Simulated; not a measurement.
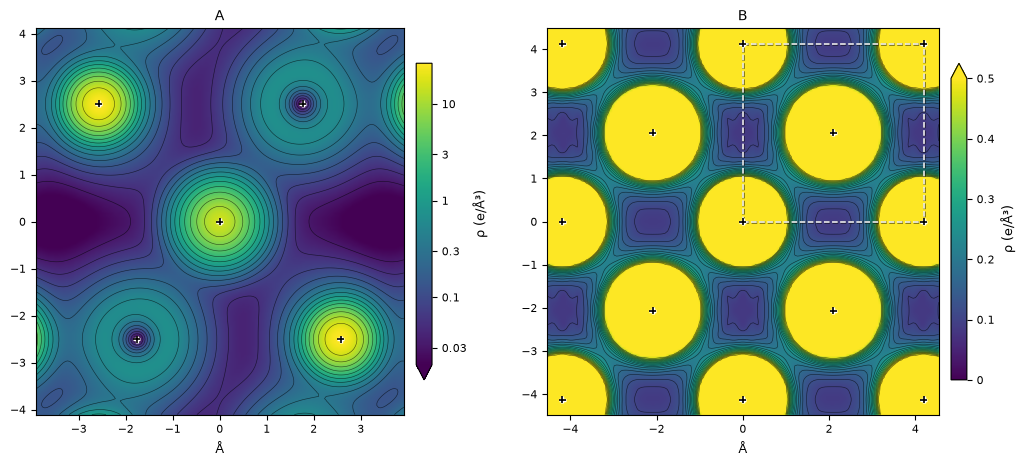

The valence pseudo-density of 2 systems, each on a plane through atoms (crosses mark nuclei in the plane).

These are results of an electronic-structure code, Kohn-Sham DFT of a periodic cell, r2SCAN, spin-orbit coupling, built-in PAW, not measurements.

System 1: AgAu, the (11̄0) plane of the conventional cell. Space group P4/mmm; a generated structure, not necessarily the stable one; computed pressure about −4 GPa in this cell.

```
Ag Au
1.0
     2.91800    0.00000    0.00000
     0.00000    2.91800    0.00000
     0.00000    0.00000    4.18952
Ag Au
1 1
Direct
  0.00000 0.00000 0.00000
  0.50000 0.50000 0.50000
```

System 2: EuCd$_{2}$P$_{2}$, the (110) plane of the calculation cell. Space group P-3m1; a structure from a database of computed crystals, not necessarily the ambient phase; no Hubbard U on the f states.

```
Eu Cd P
1.0
     4.33973    0.00000    0.00000
    -2.16986    3.75832    0.00000
     0.00000    0.00000    7.13262
Eu Cd P
1 2 2
Cartesian
  0.0000 0.0000 0.0000
  0.0000 2.5056 4.5535
  2.1699 1.2528 2.5791
  0.0000 2.5056 1.7620
  2.1699 1.2528 5.3706
```

**Match each panel to its system.**

Panel A is system 2, EuCd$_{2}$P$_{2}$: the plane holds Eu, Cd and P. Eu–P (3.06 Å): ρ at the midpoint is about 0.18 e/Å³. Panel B is system 1, AgAu: the plane holds Ag and Au. Ag–Au (2.94 Å): the density is about 0.22 e/Å³ at the midpoint.

Cost: of two timed runs behind this (r2SCAN band structure with spin-orbit coupling; inputs of 2 to 5 atoms), the shorter needed 39 s of wall time and the longer 12 min, on 2 threads of Intel Xeon Platinum 8259CL (Skylake/Cascade Lake). Launch command: `dft run input.yaml --threads 2 --pin off --max-ram 5632MiB --backend cpu --events-out ev --progress --plain --runs-dir out`. The hosts were shared, and the program was a development build.
